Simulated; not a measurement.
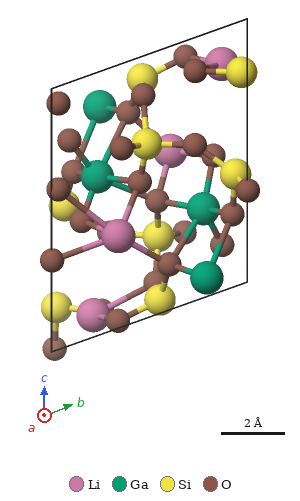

Starting frame of a dynamics run of a 40-atom cell of LiGaSi$_{2}$O$_{6}$. It starts from the last geometry of an earlier run, with fresh velocities. A ball-and-stick model of the simulation cell, seen along the a axis. Bonds to atoms that aren't drawn are left out.

Computed with an electronic-structure code, DFT LDA, scalar-relativistic, plane waves, PAW.

The input:
```yaml
crystal:
  lattice:
    - [2.8829148549, 4.1731239311, 4.8141502045]
    - [2.8829148549, -4.1731239311, 4.8141502045]
    - [9.3119809459, 0.0, 0.0]
  atoms:
    - { symbol: Li, position: [0.90675166, 0.34192133, 0.34987164] }
    - { symbol: Li, position: [0.56783234, 0.21461276, 0.08313899] }
    - { symbol: Ga, position: [0.5001917, 0.77597978, 0.33830437] }
    - { symbol: Ga, position: [0.99013379, 0.79378215, 0.07129848] }
    - { symbol: Si, position: [0.17845792, 0.02580537, 0.16256911] }
    - { symbol: Si, position: [0.19307453, 0.06609157, 0.53838163] }
    - { symbol: Si, position: [0.2664938, 0.54561608, 0.29460802] }
    - { symbol: Si, position: [0.27360332, 0.46478635, 0.91385527] }
    - { symbol: O, position: [0.12546674, 1.01613764, 0.00849309] }
    - { symbol: O, position: [0.27773218, 0.11172857, 0.65475344] }
    - { symbol: O, position: [0.37171971, 0.54022891, 0.43079012] }
    - { symbol: O, position: [0.20457055, 0.39242462, 0.80601928] }
    - { symbol: O, position: [0.39524134, 0.87229513, 0.17546027] }
    - { symbol: O, position: [0.33380308, 0.82751779, 0.52619797] }
    - { symbol: O, position: [0.04541093, 0.68010362, 0.27360843] }
    - { symbol: O, position: [0.1889787, 0.68477071, 0.93984578] }
    - { symbol: O, position: [-0.00725724, 0.00331497, 0.34730806] }
    - { symbol: O, position: [0.19493093, 0.29478885, 0.37460272] }
    - { symbol: O, position: [0.46197897, 0.53105741, 0.12171034] }
    - { symbol: O, position: [0.24954759, 0.25816478, 0.08854739] }
    - { symbol: Li, position: [0.40120384, 0.87059407, 0.86292206] }
    - { symbol: Li, position: [0.15564599, 0.60738993, 0.60277115] }
    - { symbol: Ga, position: [0.01431939, 0.24647073, 0.8664384] }
    - { symbol: Ga, position: [0.48740252, 0.23435341, 0.6037103] }
    - { symbol: Si, position: [0.70947025, 0.48664933, 0.66091878] }
    - { symbol: Si, position: [0.71356433, 0.554227, 0.05073698] }
    - { symbol: Si, position: [0.78508566, 0.97106255, 0.80452699] }
    - { symbol: Si, position: [0.75615419, 0.94043913, 0.42581162] }
    - { symbol: O, position: [0.66045129, 0.45087591, 0.52590935] }
    - { symbol: O, position: [0.80896197, 0.60196784, 0.17357474] }
    - { symbol: O, position: [0.81894272, 0.03589042, 0.9347176] }
    - { symbol: O, position: [0.7053603, 0.92400166, 0.27769402] }
    - { symbol: O, position: [0.92740454, 0.35862135, 0.67865709] }
    - { symbol: O, position: [0.82326934, 0.34022526, 0.02837475] }
    - { symbol: O, position: [0.55826151, 0.09147509, 0.77945365] }
    - { symbol: O, position: [0.64853994, 0.15446334, 0.45665295] }
    - { symbol: O, position: [0.52520172, 0.46857697, 0.85104329] }
    - { symbol: O, position: [0.74984107, 0.73538603, 0.87204519] }
    - { symbol: O, position: [0.94869416, 1.03576124, 0.60821693] }
    - { symbol: O, position: [0.71313486, 0.73272124, 0.59165403] }
basis:
  ecutwfc: 420.0
kpoints:
  mp_grid: { grid: [2, 2, 1] }
hamiltonian:
  xc: lda
scf:
  occupations: { method: fermi_dirac, width: 0.05 }
  lower_state_search: "off"
md:
  timestep: 1
  n_steps: 380
  ensemble: nve
  temperature: 1170.0
  initial_velocities: maxwell_boltzmann
  seed: 647477
```

Command:
```bash
dft run input.yaml --threads 2 --pin off --max-ram 5120MiB --backend cpu --events-out ev --progress --plain --runs-dir out
```

> Predict how the run goes.

The mean temperature in the second half is 1428 K (standard deviation 173 K). The potential energy in the second half lies on average 32.6 meV per atom below the first frame. In the second half of the run the atoms are, in the root-mean-square, this far from where they began (common drift taken out): Li 0.61 Å, O 0.40 Å, Ga 0.34 Å, Si 0.34 Å. Against the typical shortest distance between atoms in the first frame, about 1.6 Å these are wide excursions, but the first-neighbour bonds of the start all hold: the network flexes, or its layers or units shift against each other, without breaking. The total energy stays between −0.27 and 0.1 meV per atom of its start. A straight-line fit has a slope that amounts to +0.0022 meV per atom over 380 fs (under 0.1 % of the mean kinetic energy), and the ripple about it is 0.4 % of the kinetic energy's fluctuation. With a drift under 2 % and a ripple under 7 %, the integration is accurate.

Along the run (each row but the first and the last is the mean over the interval that it begins):

| time (fs) | potential energy (meV/atom) | T (K) |
| --- | --- | --- |
| 0.0 | 0.0 | 1170 |
| 47.0 | -37.2 | 1464 |
| 94.0 | -38.0 | 1471 |
| 141.0 | -22.7 | 1350 |
| 188.0 | -29.7 | 1405 |
| 235.0 | -30.6 | 1412 |
| 282.0 | -44.1 | 1519 |
| 329.0 | -26.0 | 1376 |
| 376.0 | -26.2 | 1378 |

The paths of the atoms:

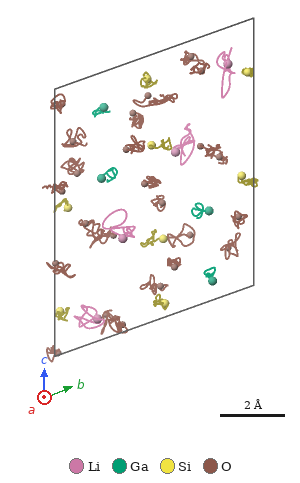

Cost: 34 min on 2 threads of Arm Neoverse V1 (shared host), peak memory 1.1 GiB.
